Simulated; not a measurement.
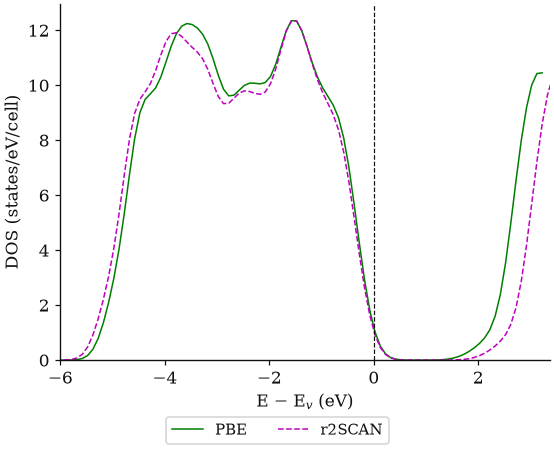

Total densities of states of TiO₂, space group I4/m, 12 atoms in the primitive cell (a = 8.702 Å, c = 3.775 Å (tetragonal axes)), by two methods on the same cell. The DOS curves are built from the levels of the k mesh with Gaussians 0.55 eV wide, which also blur the band edges; ripples of that width can come from the mesh. Each is counted from its own valence-band top.

What changes from one method to the other?

PBE gives a gap of 1.64 eV and r2SCAN gives a gap of 2.01 eV.

Settings. PBE: built-in PAW, no spin polarisation, no spin-orbit coupling, 8×8×8 k mesh, 420 eV cutoff, Gaussian smearing of 0.011 eV. r2SCAN: built-in PAW, no spin polarisation, no spin-orbit coupling, 8×8×8 k mesh, 500 eV cutoff, Fermi-Dirac smearing of 0.05 eV.

Gaps are the smallest over all k points computed. LDA, GGA and most meta-GGA functionals understate gaps. The usual form of TiO2 is rutile or anatase. r2SCAN: the PAW data sets were made with another functional.

Wall times with 12 atoms in the input: PBE single point, 10 s; r2SCAN band structure, 41 s. They ran on 4 threads of Arm Neoverse V2. The times give a sense of scale, and aren't a controlled comparison. The hosts were shared, so the times are rough. The program was a development build.
